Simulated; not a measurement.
Input

```
crystal:
  lattice:
    - [2.968265, 0.0, 0.0]
    - [0.000208, 4.707607, 0.0]
    - [1.48357, 0.242353, 7.083465]
  atoms:
    - { symbol: Ti, position: [0.661708, 0.520474, 0.684496] }
    - { symbol: Ti, position: [0.34464, 0.48026, 0.31696] }
    - { symbol: Ti, position: [0.003372, 0.000389, 0.000703] }
    - { symbol: O, position: [0.568026, 0.8153, 0.872827] }
    - { symbol: O, position: [0.229407, 0.703007, 0.549515] }
    - { symbol: O, position: [0.906497, 0.691837, 0.195172] }
    - { symbol: O, position: [0.101236, 0.308953, 0.806243] }
    - { symbol: O, position: [0.777926, 0.297729, 0.451878] }
    - { symbol: O, position: [0.440038, 0.185438, 0.128539] }
basis:
  ecutwfc: 653.073269903712
kpoints:
  mp_grid:
    grid: [6, 4, 4]
hamiltonian:
  xc: r2scan
scf:
  occupations:
    method: fixed
output:
  write_density: true
  write_potential: true
  volumetric_format: npy
  elf: true
  dos:
    de: 0.05
    method:
      smearing:
        sigma: 0.2
  stress: true
```

Run with:

```sh
python scf_tio2.py
```

Below, planes, directions and counts refer to the standardised cell (a = 14.18 Å, b = 2.97 Å, c = 4.71 Å, α = 90.00°, β = 91.96°, γ = 90.00°).

Space group P1; a structure from a database of computed crystals, not necessarily the ambient phase; computed without spin polarisation.

The calculation used DFT r2SCAN, plane waves, PAW.

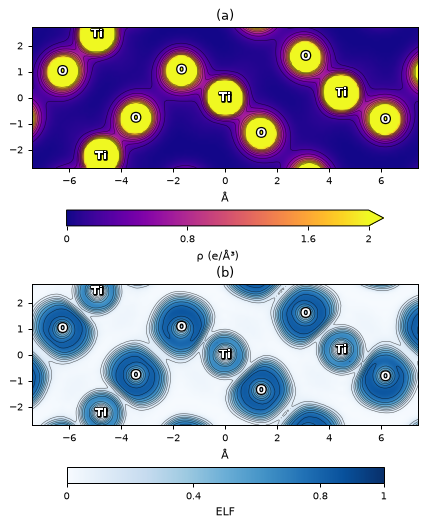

TiO2. (a) valence pseudo-density; (b) ELF on the (010) plane of the standardised cell.

Core electrons are frozen (PAW), and the valence fields are smoothed inside the atomic spheres.

**Describe what can be read from this map.**

The plane passes through Ti and O nuclei.
Ti–O (1.96 Å): the density is about 0.69 e/Å³ at the midpoint; the ELF peaks at about 0.85 in the valence shell of O, 0.6 Å from its nucleus, and is about 0.20 at the midpoint: no localised pair shows between them.
Between the atoms the lowest density in this plane is 0.02 e/Å³.
The features right at Ti lie inside the PAW spheres, where the map follows smoothed inner orbitals and isn't to be read closely.

**Does the calculation give a band gap?**

It is gapped, with a Kohn–Sham gap of 2.6 eV on the k-point mesh, an upper bound to the gap of this method.

The run behind this (9 atoms in its input) took 91 s on one thread of Intel Xeon Platinum 8259CL (Skylake/Cascade Lake). The host was shared, so the time is rough. The program was a development build.
